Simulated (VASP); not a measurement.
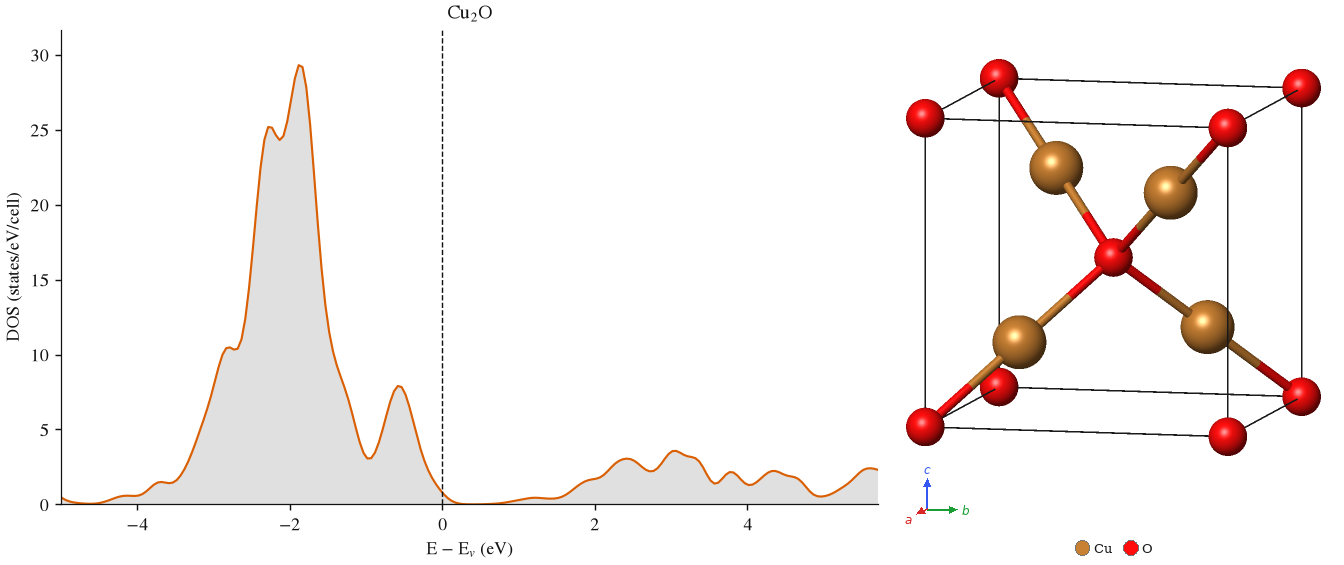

Density of states, beside the structure. Energies are counted from the top of the valence band. The curve is built from the levels of the k mesh with Gaussians 0.3 eV wide, which also blur the band edges.

The VASP input:

INCAR:
```
ENCUT = 520.000000
SIGMA = 0.010000
EDIFF = 1.00e-07
ALGO = Normal
METAGGA = R2SCAN
PREC = Accurate
IBRION = -1
ISIF = 2
ISMEAR = 0
NBANDS = 37
NELM = 120
NSW = 0
LASPH = .TRUE.
LCHARG = .TRUE.
LELF = .TRUE.
LWAVE = .FALSE.
LREAL = .FALSE.
```

KPOINTS:
```
KPOINTS created by Atomic Simulation Environment
0
Gamma
6 6 6
0 0 0
```

POSCAR:
```
Cu O
 1.0000000000000000
     4.2885411011999999    0.0000000000000000    0.0000000000000000
     0.0000000000000000    4.2885411011999999    0.0000000000000000
     0.0000000000000000    0.0000000000000000    4.2885411011999999
 Cu  O
   4   2
Cartesian
  1.0721352753000000  1.0721352753000000  3.2164058259000003
  3.2164058259000003  1.0721352753000000  1.0721352753000000
  1.0721352753000000  3.2164058259000003  1.0721352753000000
  3.2164058259000003  3.2164058259000003  3.2164058259000003
  2.1442705505999999  2.1442705505999999  2.1442705505999999
  0.0000000000000000  0.0000000000000000  0.0000000000000000
```

Run as:
```bash
mpirun -np 1 vasp_std
```

System: Cu₂O, space group Pn-3m (No. 224), 6 atoms in the cell, hydrostatic strain +1.0%.

VASP 6.6.1; DFT, r2SCAN, plane waves, PAW, 6×6×6 k mesh, Gaussian smearing of 0.01 eV.

> Metal or insulator, going by the density of states?

There is a gap; over the k points computed it is 0.72 eV (direct among those points).

> Where is the tallest peak of the filled states in the window?

Within the window shown, the tallest peak of the filled states lies 1.9 eV under the valence-band top, at about 29 states per eV and cell.

Timing: the r2SCAN single point behind this (6 atoms in its input) took 2.1 min of wall time on one MPI rank of Intel Xeon Platinum 8488C. The host was shared with other jobs, which can slow a run.
